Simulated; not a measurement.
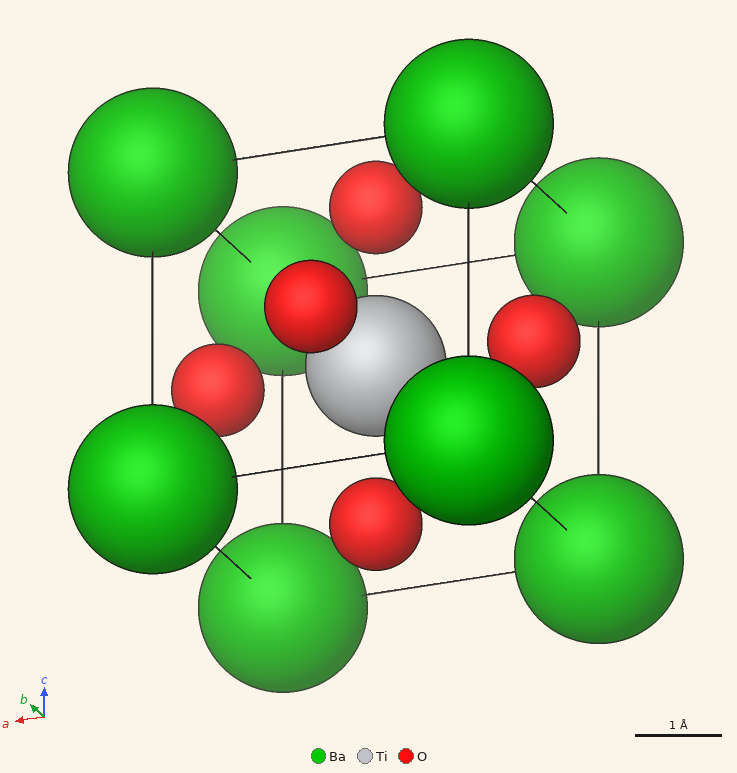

The figure gives a spheres-only picture of the atoms, viewed from a general direction. The conventional unit cell is outlined; an atom on or near a face, edge or corner is repeated at each equivalent position. Cell: a = 3.994 Å, b = 3.994 Å, c = 3.994 Å, α = 90.00°, β = 90.00°, γ = 90.00°.

What can be read from this drawing?

- The stoichiometry is BaTiO$_{3}$.
- Symmetry: Pm-3m (No. 221), primitive cubic lattice.
- The arrangement is known as cubic perovskite.
- In the cell are 1 Ba, 1 Ti, 3 O, which makes 1 formula unit.
- Ba is linked to twelve O in a cuboctahedral arrangement at about 2.8 Å. Each Ti has six O in an octahedral arrangement at about 2.0 Å. The coordination shell of O holds four Ba and two Ti in a distorted octahedral arrangement (about 2.8 Å to Ba, 2.0 Å to Ti).

It goes back to a structure as deposited in the Crystallography Open Database. The picture shows the end point of a geometry optimisation with DFT r2SCAN, scalar-relativistic, plane waves, PAW.

A run of the r2SCAN cell relaxation behind this (5 atoms in its input) took 44 s of wall time on one thread of Intel Xeon 6975P-C (Granite Rapids), with a peak memory of 0.6 GiB. The host was shared, so the time is rough. The program was a development build.
